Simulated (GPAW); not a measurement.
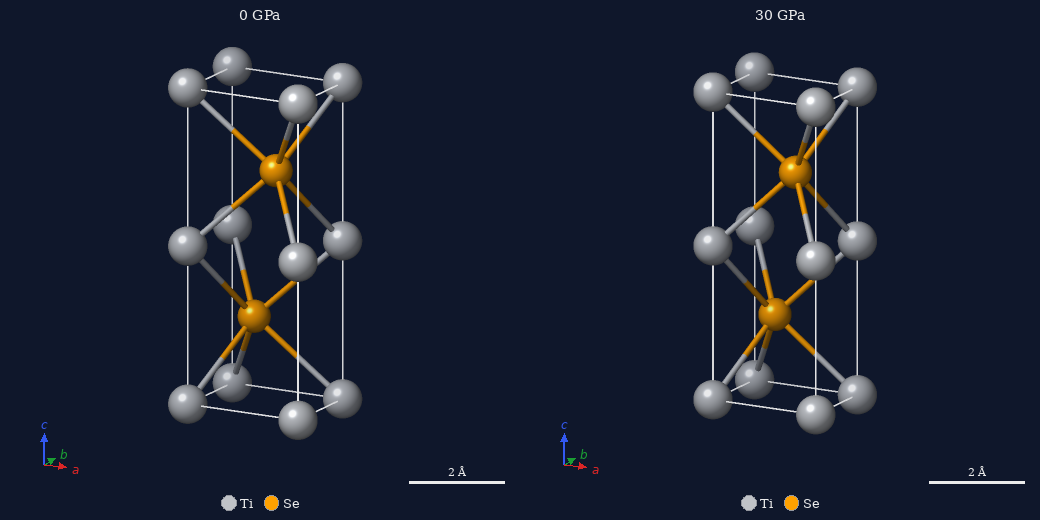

TiSe, nickel arsenide (NiAs) type, space group P6₃/mmc (No. 194), relaxed (cell and atoms) under a series of hydrostatic pressures; the conventional cell is drawn at the lowest and the highest, to one scale (sticks follow a distance rule). The start was a structure as deposited in the Crystallography Open Database.

Alike in all runs: GPAW 26.7.0; functional PBEsol; potentials PAW data sets generated in the run's folder for this functional; cutoff 600 eV; k mesh 6 × 6 × 3 on the run's cell of 4 atoms; occupations fermi-dirac, width 0.05 eV; no spin polarisation; no spin-orbit coupling.

| pressure (GPa) | volume (Å³/atom) | a (Å) | c (Å) |
| --- | --- | --- | --- |
| 0.1 | 16.499 | 3.363 | 6.737 |
| 2.1 | 16.243 | 3.341 | 6.721 |
| 5.0 | ? | ? | ? |
| 10.0 | 15.421 | 3.272 | 6.653 |
| 20.0 | 14.622 | 3.201 | 6.593 |
| 30.0 | 13.966 | 3.137 | 6.555 |

> What equation of state do the given rows imply, and what volume does it predict for the missing row?

The fit gives V0 = 16.51 Å³/atom, B0 = 130 GPa and B0′ = 3.9, which puts the volume at 5.0 GPa at 15.93 Å³/atom. The run gave volume 15.920 Å³/atom; a 3.314 Å; c 6.694 Å.

> Which axis yields most up to 30 GPa?

The a axis: a −6.7 %, c −2.7 %, against −15.4 % in volume.

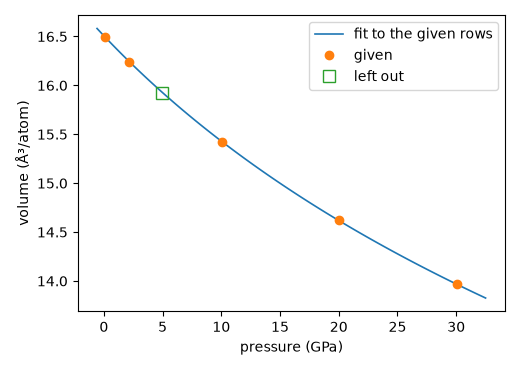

Volume against pressure, with the fit. The structure was kept in its own symmetry, so a change to another phase within this range wouldn't be seen.

Caveat: later steps reuse the first step's grids.

Run times: 6 timed runs behind this (PBEsol cell relaxation; inputs of 4 atoms) needed 2.5 to 3.1 min of wall time each (median 2.8 min), on one thread of Arm Neoverse V2. The hosts were shared with other jobs, which can slow a run.
